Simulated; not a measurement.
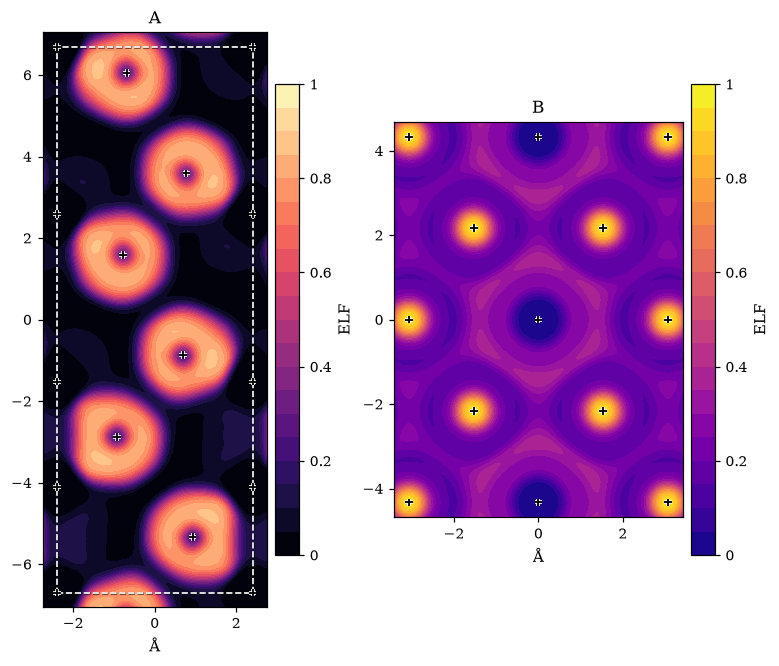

The electron localisation function of 2 systems, each on a plane through atoms (crosses mark nuclei in the plane).

Method: Kohn-Sham DFT of a periodic cell, r2SCAN, built-in PAW.

System 1: Al2O3, the (100) plane of the conventional cell. Space group R-3; a structure from a database of computed crystals, not necessarily the ambient phase.

```cif
data_structure
_symmetry_space_group_name_H-M 'P 1'
_symmetry_Int_Tables_number 1
_cell_length_a 4.7976
_cell_length_b 4.7976
_cell_length_c 13.3881
_cell_angle_alpha 90.000
_cell_angle_beta 90.000
_cell_angle_gamma 120.000
_cell_volume 266.87
loop_
_atom_site_label
_atom_site_type_symbol
_atom_site_fract_x
_atom_site_fract_y
_atom_site_fract_z
_atom_site_occupancy
Al1 Al 0.33333 0.66667 0.97347 1
Al2 Al 0.66667 0.33333 0.64014 1
Al3 Al 0.00000 0.00000 0.30680 1
Al4 Al 0.00000 0.00000 0.69320 1
Al5 Al 0.33333 0.66667 0.35986 1
Al6 Al 0.66667 0.33333 0.02653 1
Al7 Al 0.66667 0.33333 0.83333 1
Al8 Al 0.00000 0.00000 0.50000 1
Al9 Al 0.33333 0.66667 0.16667 1
Al10 Al 0.33333 0.66667 0.66667 1
Al11 Al 0.66667 0.33333 0.33333 1
Al12 Al 0.00000 0.00000 0.00000 1
O1 O 0.35443 0.03318 0.92521 1
O2 O 0.68776 0.69985 0.59188 1
O3 O 0.02110 0.36652 0.25854 1
O4 O 0.65458 0.02110 0.74146 1
O5 O 0.98791 0.68776 0.40812 1
O6 O 0.32125 0.35443 0.07479 1
O7 O 0.36652 0.34542 0.74146 1
O8 O 0.69985 0.01209 0.40812 1
O9 O 0.03318 0.67875 0.07479 1
O10 O 0.96682 0.32125 0.92521 1
O11 O 0.30015 0.98791 0.59188 1
O12 O 0.63348 0.65458 0.25854 1
O13 O 0.67875 0.64557 0.92521 1
O14 O 0.01209 0.31224 0.59188 1
O15 O 0.34542 0.97890 0.25854 1
O16 O 0.97890 0.63348 0.74146 1
O17 O 0.31224 0.30015 0.40812 1
O18 O 0.64557 0.96682 0.07479 1
```

System 2: Cu3Sn, the (101) plane of the conventional cell. Space group Fm-3m; a structure from a database of computed crystals, not necessarily the ambient phase; computed pressure about −2 GPa in this cell.

Match each panel to its system.

Panel A is system 1, Al2O3: the plane holds Al and O. Al–O (1.83 Å): the ELF peaks at about 0.85 in the valence shell of O, 0.7 Å from its nucleus, and is about 0.85 at the midpoint. Panel B is system 2, Cu3Sn: the plane holds Sn and Cu. Cu–Sn (2.65 Å): the ELF is about 0.35 at the midpoint.

Wall times: r2SCAN single point (4 atoms), 5.9 s on 2 threads; r2SCAN band structure (10 atoms), 12 s on 4 threads. They ran on Arm Neoverse V2. Launch command of the longer: `dft run input.yaml --threads 4 --pin off --max-ram 11264MiB --backend cpu --events-out ev --progress --plain --runs-dir out`. Each time covers all that its run computed. The hosts were shared, and the program was a development build.
